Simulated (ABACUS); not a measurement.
# A series of single points on HfC

System: HfC (2 atoms in the cell).
Method: Kohn-Sham DFT of a periodic cell, PBE, PseudoDojo NC SR 0.4.1 PBE standard, no spin polarisation (ABACUS 3.10.1).

The 7 runs differ only in the geometry, by an even scaling of the cell at fixed fractional positions. The structure derives from an entry of the Crystallography Open Database.

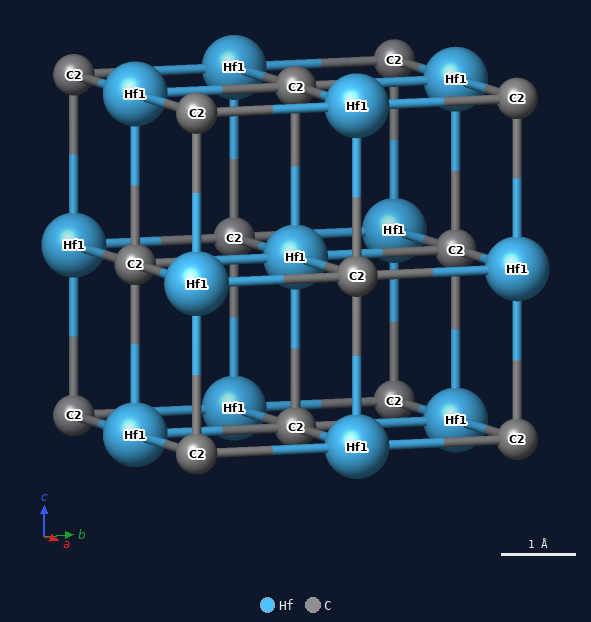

Figure 1. The structure of run 4 (ball-and-stick view of the cell 4 times as large as that of the calculation, set on its symmetry axes, seen slightly off an axis; atoms are numbered from 1 in the order of the input).

**Input file of run 4**
```
INPUT_PARAMETERS
suffix              HfC
calculation         scf
basis_type          pw
pseudo_dir          ./
symmetry            1
dft_functional      pbe
ecutwfc             82
pseudo_rcut         10
nspin               1
nbands              12
ks_solver           dav
smearing_method     fd
smearing_sigma      0.00367493
scf_thr             1e-08
scf_nmax            100
mixing_type         broyden
mixing_beta         0.7
cal_force           1
cal_stress          1
kpar                4
```

**File STRU of run 4**
```
ATOMIC_SPECIES
Hf 178.4900 Hf.upf
C 12.0110 C.upf

LATTICE_CONSTANT
1.8897261246

LATTICE_VECTORS
0.0000000000 2.3250000000 2.3250000000
2.3250000000 0.0000000000 2.3250000000
2.3250000000 2.3250000000 0.0000000000

ATOMIC_POSITIONS
Direct

Hf
0.0
1
0.5000000000 0.5000000000 0.5000000000 1 1 1

C
0.0
1
0.0000000000 0.0000000000 0.0000000000 1 1 1
```

**File KPT of run 4**
```
K_POINTS
0
Gamma
10 10 10 0 0 0
```

Command:
```bash
OMP_NUM_THREADS=1 mpirun -np 4 abacus > log
```

Run 6 differs from it as follows:
```diff
-0.0000000000 2.3250000000 2.3250000000
-2.3250000000 0.0000000000 2.3250000000
-2.3250000000 2.3250000000 0.0000000000
+0.0000000000 2.3555956139 2.3555956139
+2.3555956139 0.0000000000 2.3555956139
+2.3555956139 2.3555956139 0.0000000000
```

**Results, with one run withheld**

```tsv
run	volume per atom (Å³)	free energy per atom, from the lowest run given (meV)	pressure (GPa)
1	11.814	39.48	17.08
2	12.065	17.45	10.97
3	12.317	4.58	5.42
4	12.568	0.00	0.41
5	12.819	2.91	−4.14
6	13.071	?	?
7	13.322	28.43	−11.97
```

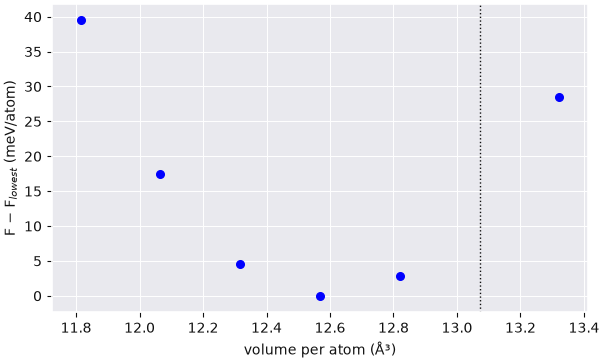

Figure 2. Free energy per atom of the runs given; the dotted line marks run 6.

Estimate the energy of run 6 from the others.

A cubic polynomial in V^(−2/3) (the Birch–Murnaghan form), fitted to the 6 runs given, misses them by at most 0.01 meV per atom. With x = V^(−2/3) − 0.18598 Å⁻², it reads F = 0.88185 + 1495.4 x + 6.1354e+05 x² + 84933 x³ (meV per atom). At run 6 it gives 12.63 meV per atom, and the run itself gives 12.60. The slope of the fit gives a pressure −dF/dV of −8.20 GPa there, and the run prints −8.26 GPa. The two needn't agree exactly: the fit is approximate, and the printed stress carries an error of its own. The fit has its minimum at 12.592 Å³ per atom, where V d²F/dV² gives 237 GPa: the bulk modulus at this level, since symmetry fixes the shape and the positions.

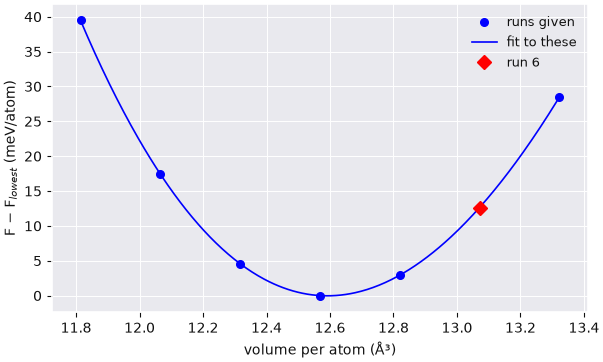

Figure 3. The fit and the withheld run.

**Some lines of the output (run 6)**
```
[...]
 E_Fermi        1.1417600624         15.5344425976
 E_Fermi        1.0911054575         14.8452513404
 E_Fermi        1.0857284779         14.7720937797
 E_Fermi        1.0886458005         14.8117859899
 E_Fermi        1.0889020356         14.8152722477
 E_Fermi        1.0886788347         14.8122354433
 E_Fermi        1.0887339086         14.8129847631
 E_Fermi        1.0887204480         14.8128016222
 E_KS(sigma->0) -125.0095342283      -1700.8419698313
 E_Fermi        1.0887145952         14.8127219910
 final etot is -1700.8435062 eV
 EFERMI = 14.812721991 eV
 TOTAL-PRESSURE: -82.589956 KBAR
 !FINAL_ETOT_IS -1700.8435062329331231 eV
```

Notes: Spin–orbit coupling is left out, which matters for Hf.

Timing: 7 timed runs behind this (PBE equation of state; inputs of 2 atoms) took 4.3 to 5.7 s of wall time each (median 4.6 s), on 4 MPI ranks of Intel Xeon Gold 6455B (Sapphire Rapids). The hosts were shared with other jobs, which can slow a run.
